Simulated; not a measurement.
# Two runs on Ir

System: Ir (I4/mmm, 1 atom in the cell).
Method of the first run: DFT LDA, scalar-relativistic, plane waves, PAW, PAW set soft_1, no spin polarisation.

The structure derives from an entry of the Crystallography Open Database. Text and figures count atoms from 1; the logs count them from 0 in places.

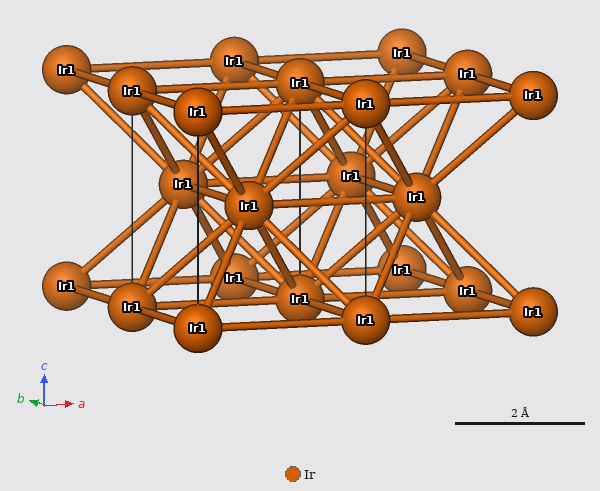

Figure 1. The input geometry (ball-and-stick view of the cell 2 times as large as that of the calculation, set on its symmetry axes, repeated 2 × 2 × 1, seen slightly off an axis; atoms are numbered from 1 in the order of the input). Near neighbours in the crystal (not all of them lie inside the picture): Ir has 12 Ir at 2.62 to 2.81 Å.

### Input, the first run
```yaml
crystal:
  lattice:
    - [0.0, 1.9880447558, 1.7035555512]
    - [1.9880447558, 0.0, 1.7035555512]
    - [1.9880447558, 1.9880447558, 0.0]
  atoms:
    - { symbol: Ir, position: [0.0, 0.0, 0.0] }
basis:
  ecutwfc: 420
kpoints:
  mp_grid: { grid: [22, 22, 22] }
hamiltonian:
  xc: lda
  pseudopotentials: { kind: paw, paw: { folder: soft_1 } }
scf:
  occupations: { method: gaussian, width: 0.15 }
output:
  forces: true
  stress: true
  eigenvalues: true
```

Command:
```bash
dft run input.yaml --threads 1 --pin off --max-ram 2048MiB --backend cpu --events-out ev --progress --plain --runs-dir out
```

Hardware: 1 thread of Intel Xeon @ 3.00GHz (Skylake/Cascade Lake), 12 GiB of memory available, shared host.

### Output, shortened to warnings, some set-up lines, iterations and results (the first run)
```
Warning: [file] the record states the generating functional pbe (its physics header spells it `PBE`), which answers neither for hamiltonian.xc's functional nor for the lda family's — results may be inconsistent (PPs are generated against a specific XC)
Basis set: ecut = 420 eV, 273 PW (Γ)
Symmetry: 16 space group operations
k-points: 834 of 10648
Initial density: superposition of atomic densities (chi_scale 0.1, normalization cell)
[...]
SCF iter   1: F=—  HF=-11664.377135 eV  |F-HF|=—  |Δ(HF+E_count)|=         —  Δρ=4.98e-2  dr2=2.19e-1  ethr=3.10e-3  ⟨swp⟩=5.0  Hψ=55307  notcnv=0
SCF iter   2: F=—  HF=-11664.293513 eV  |F-HF|=—  |Δ(HF+E_count)|=   8.36e-2  Δρ=1.56e-2  dr2=6.95e-3  ethr=1.29e-3  ⟨swp⟩=2.8  Hψ=24122  notcnv=0  defer=245
SCF iter   3: F=—  HF=-11664.290131 eV  |F-HF|=—  |Δ(HF+E_count)|=   3.38e-3  Δρ=6.57e-3  dr2=1.27e-3  ethr=4.09e-5  ⟨swp⟩=1.1  Hψ=10937  notcnv=0  defer=245
SCF iter   4: F=—  HF=-11664.289378 eV  |F-HF|=—  |Δ(HF+E_count)|=   7.52e-4  Δρ=2.70e-4  dr2=3.67e-6  ethr=7.49e-6  ⟨swp⟩=1.0  Hψ=10597  notcnv=0  defer=245
SCF iter   5: F=—  HF=-11664.289373 eV  |F-HF|=—  |Δ(HF+E_count)|=   5.32e-6  Δρ=7.87e-5  dr2=1.97e-7  ethr=5.88e-10  ⟨swp⟩=7.5  Hψ=56085  notcnv=0
SCF iter   6: F=-11664.289373 eV  HF=-11664.289373 eV  |F-HF|=4.77e-9  |Δ(HF+E_count)|=   7.84e-8  Δρ=8.92e-6  dr2=6.24e-9  ethr=5.88e-10  ⟨swp⟩=4.8  Hψ=45352  notcnv=0
SCF 1 converged in 6 iterations: F = -11664.289373 eV  dr2 = 6.24e-9
SCF converged after 6 iterations
Free energy (F): -11664.289373 eV
Harris-Foulkes:  -11664.289373 eV  (|F-HF|=4.77e-9)
Internal energy: -11664.277598 eV  (E = F + TS)
E sigma→0 (E₀):  -11664.283485 eV
Entropy (-TS):   -0.011775 eV (-11.775 meV/atom)
Fermi energy:    26.990401 eV
--- Per-component energies (eV) ---
  E_band       = -64.544503
  E_kinetic    = 543.731290
  E_local      = -1049.928893  (includes V_loc(G=0)·N_el)
  E_nonlocal   = 197.501745
  E_hartree    = 394.708603
  E_xc         = -230.362733
  E_vxc        = -258.267339  (∫ρ·V_xc dr)
  E_paw        = -8994.512982  (= ΣΔE_a)
  E_vpaw       = -286.996029  (= ΣTr[D̂ρ^β])
  E_aug_tail   = 0.000336  (compensation charges beyond the density's cutoff)
  E_ewald      = -2525.826647
  E_core_change = 0.411683  (= ΣΔE_core)
  E_smearing   = -0.011775  (= −TS)
  E_closure    = 0.000000  (closes the sum)
  Σ components = -11664.289373   (vs F -11664.289373, Δ=0.00e0)
--- Forces (eV/Å), atoms counted from 1 ---
  atom   1  Ir     0.00000000    -0.00000000    -0.00000000
  max |Σ_I F_I| component: 9.98e-31 eV/Å
--- Stress (GPa, compression-positive) ---
       -0.609100       0.000000      -0.000000
        0.000000      -0.609100      -0.000000
       -0.000000      -0.000000      51.696404
  P = ⅓ Tr σ = 16.8261 GPa (168.261 kbar)
```

The input of the second run differs as follows (lines with − go, lines with + come):
```diff
-    - [0.0, 1.9880447558, 1.7035555512]
-    - [1.9880447558, 0.0, 1.7035555512]
-    - [1.9880447558, 1.9880447558, 0.0]
+    - [0.0, 2.1279066583, 1.4463381557]
+    - [2.1279066583, 0.0, 1.4463381557]
+    - [2.1279066583, 2.1279066583, 0.0]
-basis:
-  ecutwfc: 420
+  mixing: { preconditioner: none }
```

Predict how the results change.

With the same functional and potentials, the second run lies 521.8 meV per atom higher (other lines of the input change too). The pressure goes from 16.83 to 39.53 GPa. The volume per atom goes from 13.47 to 13.10 Å³. The number of SCF iterations is the same. The plane waves at Γ go from 273 to 241.

### Output, shortened to warnings, some set-up lines, iterations and results (the second run)
```
Warning: [file] the record states the generating functional pbe (its physics header spells it `PBE`), which answers neither for hamiltonian.xc's functional nor for the lda family's — results may be inconsistent (PPs are generated against a specific XC)
Basis set: ecut = 420 eV, 241 PW (Γ)
Symmetry: 16 space group operations
k-points: 834 of 10648
Initial density: superposition of atomic densities (chi_scale 0.1, normalization cell)
[...]
SCF iter   1: F=—  HF=-11663.830073 eV  |F-HF|=—  |Δ(HF+E_count)|=         —  Δρ=4.41e-2  dr2=1.47e-1  ethr=3.10e-3  ⟨swp⟩=5.0  Hψ=55392  notcnv=0
SCF iter   2: F=—  HF=-11663.770971 eV  |F-HF|=—  |Δ(HF+E_count)|=   5.91e-2  Δρ=1.30e-2  dr2=4.17e-3  ethr=8.64e-4  ⟨swp⟩=2.8  Hψ=24061  notcnv=0  defer=224
SCF iter   3: F=—  HF=-11663.768195 eV  |F-HF|=—  |Δ(HF+E_count)|=   2.78e-3  Δρ=5.43e-3  dr2=7.61e-4  ethr=2.45e-5  ⟨swp⟩=1.0  Hψ=10632  notcnv=0  defer=224
SCF iter   4: F=—  HF=-11663.767563 eV  |F-HF|=—  |Δ(HF+E_count)|=   6.32e-4  Δρ=2.87e-4  dr2=5.67e-6  ethr=4.47e-6  ⟨swp⟩=1.0  Hψ=10618  notcnv=0  defer=224
SCF iter   5: F=—  HF=-11663.767564 eV  |F-HF|=—  |Δ(HF+E_count)|=   1.30e-6  Δρ=1.02e-4  dr2=3.85e-7  ethr=3.33e-8  ⟨swp⟩=2.0  Hψ=16756  notcnv=0  defer=224
SCF iter   6: F=-11663.767564 eV  HF=-11663.767564 eV  |F-HF|=1.44e-9  |Δ(HF+E_count)|=   1.50e-7  Δρ=1.05e-5  dr2=4.09e-9  ethr=5.88e-10  ⟨swp⟩=5.7  Hψ=48339  notcnv=0
SCF 1 converged in 6 iterations: F = -11663.767564 eV  dr2 = 4.09e-9
SCF converged after 6 iterations
Free energy (F): -11663.767564 eV
Harris-Foulkes:  -11663.767564 eV  (|F-HF|=1.44e-9)
Internal energy: -11663.746188 eV  (E = F + TS)
E sigma→0 (E₀):  -11663.756876 eV
Entropy (-TS):   -0.021376 eV (-21.376 meV/atom)
Fermi energy:    27.731401 eV
--- Per-component energies (eV) ---
  E_band       = -48.799063
  E_kinetic    = 546.541166
  E_local      = -1020.010794  (includes V_loc(G=0)·N_el)
  E_nonlocal   = 198.411394
  E_hartree    = 386.495481
  E_xc         = -230.935187
  E_vxc        = -259.006987  (∫ρ·V_xc dr)
  E_paw        = -8995.075259  (= ΣΔE_a)
  E_vpaw       = -287.725160  (= ΣTr[D̂ρ^β])
  E_aug_tail   = 0.000347  (compensation charges beyond the density's cutoff)
  E_ewald      = -2549.585020
  E_core_change = 0.411683  (= ΣΔE_core)
  E_smearing   = -0.021376  (= −TS)
  E_closure    = 0.000000  (closes the sum)
  Σ components = -11663.767564   (vs F -11663.767564, Δ=0.00e0)
--- Forces (eV/Å), atoms counted from 1 ---
  atom   1  Ir     0.00000000     0.00000000     0.00000000
  max |Σ_I F_I| component: 3.94e-31 eV/Å
--- Stress (GPa, compression-positive) ---
       49.342619       0.000000      -0.000000
        0.000000      49.342619      -0.000000
       -0.000000      -0.000000      19.891441
  P = ⅓ Tr σ = 39.5256 GPa (395.256 kbar)
```

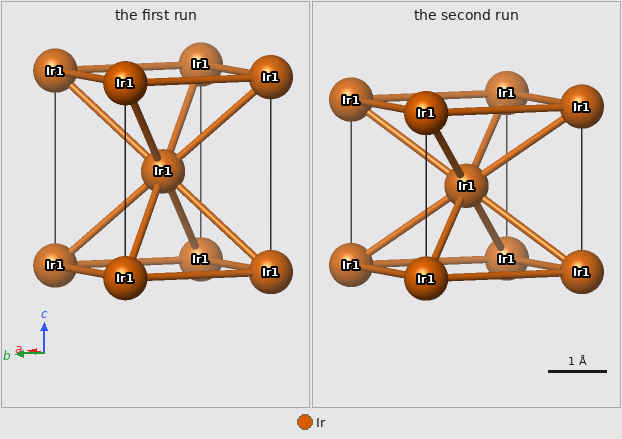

Figure 2. The two input geometries at one scale (ball-and-stick view of the cell 2 times as large as that of the calculation, set on its symmetry axes, seen at an oblique angle). The atoms keep their places relative to the cell (all moves are under 0.005 Å). Cell: a = b 2.812 → 3.009 Å (+7.0 %), c 3.407 → 2.893 Å (−15.1 %). Volume −2.7 %. Among the contacts that change: Ir1–Ir1 2.812 → 3.009 Å.

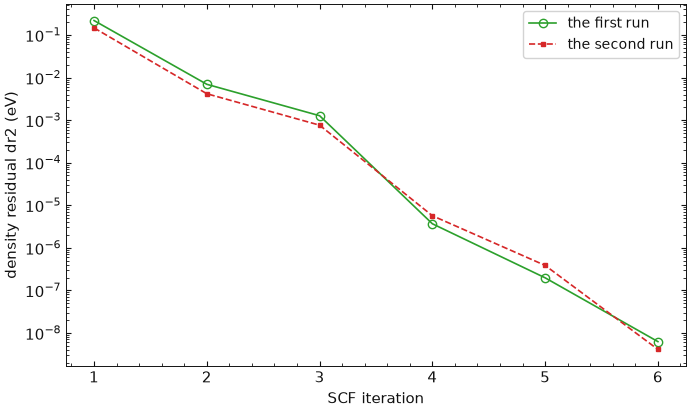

Figure 3. Convergence of the two runs: density residual dr2 against the SCF iteration. The first run takes 6 iterations in all, and the second run takes 6.

### The two runs side by side

```csv
quantity,the first run,the second run
outcome,converged,converged
free energy per atom (eV),−11664.2894,−11663.7676
"energy per atom, smearing taken to zero (eV)",−11664.2835,−11663.7569
gap on the mesh (eV),0.00,0.00
pressure (GPa),16.83,39.53
volume per atom (Å³),13.47,13.10
largest force (eV/Å),0.000,0.000
SCF iterations,6,6
irreducible k-points,834,834
plane waves at Γ,273,241
wall time (shared host),8.9 s,9.4 s
```

For both runs: Warnings: the PAW datasets were made with another functional. Spin–orbit coupling is left out, which matters for Ir.
